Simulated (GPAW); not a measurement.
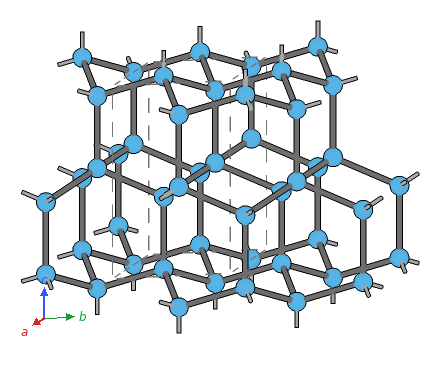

The picture shows a finite piece of the underlying net of a crystal structure, nodes on the atoms' positions. Nodes are coloured by topological kind. Edges to nodes outside the piece are drawn as stubs.

Q: Describe the net.

A: A uninodal 4-connected, three-periodic net. It is the lon net, known from lonsdaleite, wurtzite and tridymite.

Q: Give point symbol and coordination sequence.

A: 6^6, sequence 4, 12, 25, 44, 67, 96.

Where the net comes from. BeO (space group P6_3mc, No. 186). Coordinates: an entry of the Crystallography Open Database, as set up for an electronic-structure calculation. Bonds are taken as Be–O below 1.9 Å; no other contact counts. Simplification: prune 0- and 1-connected atoms, fold 2-connected ones into links. O and Be are 4-connected nodes.

Run time: the PBE single point behind this (4 atoms in its input) took 32 s of wall time on one thread of Arm Neoverse V2. The host was shared with other jobs.
